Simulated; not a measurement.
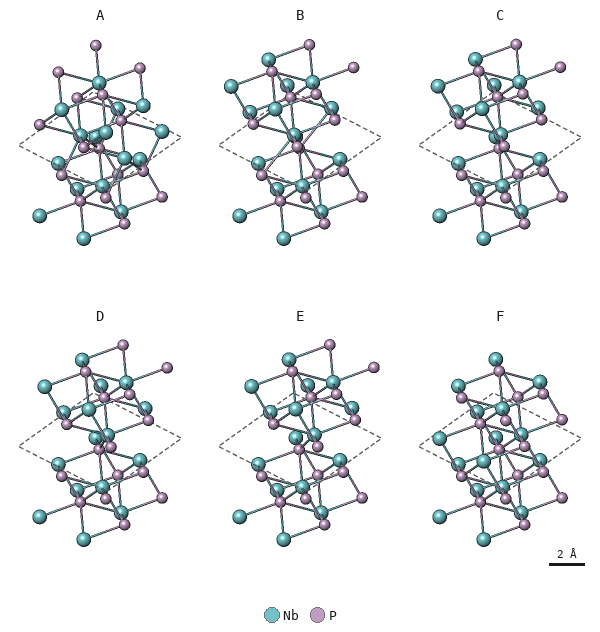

A scan of solid NbP (I4_1md) along one coordinate. Style: ball-and-stick. Shown: the layers on both sides of the dashed plane, obliquely from above.

These are results of an electronic-structure code, DFT PBEsol, scalar-relativistic, plane waves, PAW, not measurements. Set-up: plane-wave cutoff 420 eV; k-point mesh 14 × 14 × 4; occupations gaussian; smearing width 0.15 eV; no spin polarisation. Energies (free energies at the smearing named) are counted from the relaxed crystal.

What is being scanned?

Answer. The crystal above a cut along the (0 0 1) plane of the conventional cell (between a plane of P below and one of Nb above, 1.89 Å apart) is slid rigidly by fractions of an in-plane lattice vector 4.70 Å long (a generalised stacking fault). In the frames the slip is 0.00 (A), 0.167 (B), 0.25 (C), 0.333 (D), 0.417 (E), 0.50 (F). One cut stands in each cell, which starts 11.3 Å high; nothing is relaxed, and the dashed outline marks the cut. Their energies are 0 mJ/m², 1571 mJ/m², 2223 mJ/m², 1580 mJ/m², 526 mJ/m², 76 mJ/m².

Time and hardware: 7 of the runs behind this (PBEsol single point; inputs of 8 atoms) took 18 to 53 s of wall time each (median 52 s), on 2 threads of Intel Xeon Platinum 8488C (Sapphire Rapids). The hosts were shared, so the times are rough. The program was a development build.
